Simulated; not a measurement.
CsTh2Te6, space group Amm2 (No. 38), a = 6.407 Å, b = 4.602 Å, c = 26.237 Å, α = 90.00°, β = 90.00°, γ = 90.00°

| site | Wyckoff | x | y | z |
| --- | --- | --- | --- | --- |
| Cs | 2a | 0.0000 | 0.5000 | 0.0031 |
| Te1 | 2a | 0.0000 | 0.5000 | 0.2273 |
| Te2 | 2b | 0.5000 | 0.0000 | 0.2726 |
| Te3 | 4c | 0.2462 | 0.5000 | 0.3871 |
| Te4 | 4c | 0.2586 | 0.0000 | 0.1128 |
| Th1 | 2a | 0.0000 | 0.0000 | 0.3175 |
| Th2 | 2b | 0.5000 | 0.5000 | 0.1830 |

Geometry: the structure of a calculation's input, shown in its standard cell.

> Describe the coordination of Cs.

CsTe8: a strongly distorted cube (coordination number 8, S = 5.42; next best hexagonal bipyramid, S = 13.3). Bonds: 4 × Cs–Te 4.04 Å and 4 × Cs–Te 4.13 Å. The next neighbour, not counted, lies at 4.60 Å.

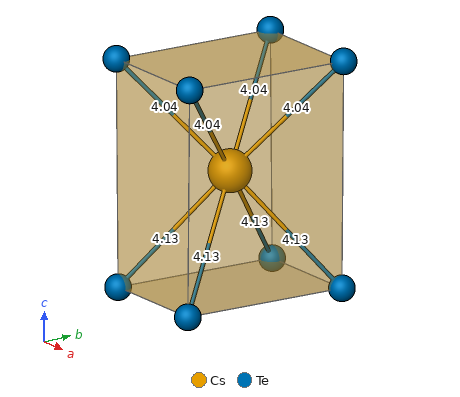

The polyhedron about Cs. The shape measure S (0 to 100) is the computed least-squares distance from an ideal polyhedron; S = 0 means ideal.

Run time: the PBEsol single point behind this (9 atoms in its input) took 15 s of wall time on 8 threads (processor not recorded). Launch command: `dft run input.yaml --threads 8 --pin off --max-ram 12288MiB --backend cpu --events-out ev --progress --plain --runs-dir out`. The program was a development build.
